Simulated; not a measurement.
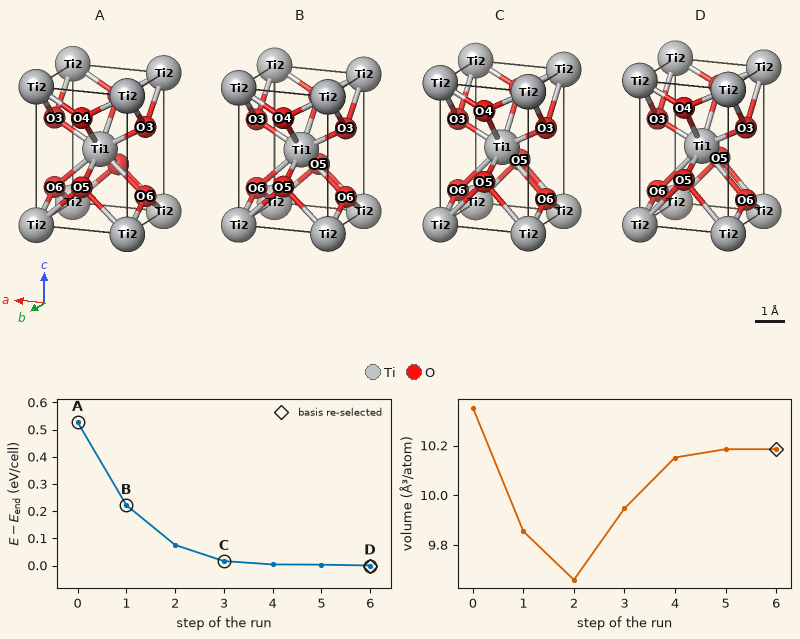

Frames of a relaxation of crystalline TiO2 (a generated structure, set up in P4_2/nmc) (coarse preliminary run), marked on the history of the run. A ball-and-stick model of the cell of the calculation, seen from a free direction.

Case: Hf → Ti on all its sites, cell and atoms relaxed.

Method: DFT PBE, scalar-relativistic, plane waves, PAW. Set-up: plane-wave cutoff 420 eV; k-point mesh 6 × 6 × 4; occupations gaussian; smearing width 0.1 eV; no spin polarisation; cell and atoms relaxed; force threshold 0.05 eV/Å; at most 60 steps.

What happens along the run?

The largest moves relative to the cell, 0.19 Å, are those of O3, O4, O5 and O6. O4 goes along +c. Ti stays in place. The volume changes by −1.6 %, with a = b 3.491 → 3.392 Å (−2.8 %), c 5.098 → 5.311 Å (+4.2 %). Some distances before and after: Ti1–O4 2.343 → 2.485 Å, Ti1–O3 2.004 → 1.892 Å. Bond angles that change, for instance: Ti2–O3–Ti2 96.3° → 86.1°, Ti1–O3–Ti1 121.1° → 127.4°. The space group stays P4_2/nmc (No. 137). Over 5 accepted moves (6 points after the start) the energy falls by 0.528 eV per cell of the calculation. The largest force component goes from 0.92 to 0.0066 eV/Å. Pressure: −15.75 GPa at the start and −0.05 GPa at the end. At 1 point the geometry stayed and the basis and grid were re-selected for the new cell (energy shift of 3.1 meV per cell of the calculation at most each time). Energy changes below include the shifts from bases selected anew. From step 0 to 1: O atoms move most (0.03 Å), volume −4.8 %, energy −0.306 eV per cell of the calculation. From step 1 to 3: O atoms move most (0.11 Å), volume +0.9 %, energy −0.206 eV per cell of the calculation. From step 3 to 6: O atoms move most (0.04 Å), volume +2.4 %, energy −16.3 meV per cell of the calculation.

```csv
step,"E − E(0), meV/atom","largest force component, eV/Å","pressure, GPa","volume, Å³/atom",note
0,0.00,0.9194,-15.75,10.353,
1,-50.99,0.6850,-4.43,9.855,
2,-75.42,0.2389,4.89,9.660,
3,-85.33,0.1789,1.68,9.947,
4,-87.38,0.0862,0.96,10.152,
5,-87.52,0.0053,-0.07,10.185,
6,-88.04,0.0066,-0.05,10.185,"same geometry, new basis"
```

Cost: a run of the PBE cell relaxation behind this (6 atoms in its input) took 26 s on one thread of Intel Xeon Platinum 8259CL (Skylake/Cascade Lake), with a peak memory of 0.42 GiB. The command was `dft run input.yaml --threads 1 --pin off --max-ram 2560MiB --backend cpu --events-out ev --progress --plain --runs-dir out`. The host was shared, so the time is rough. The program was a development build.
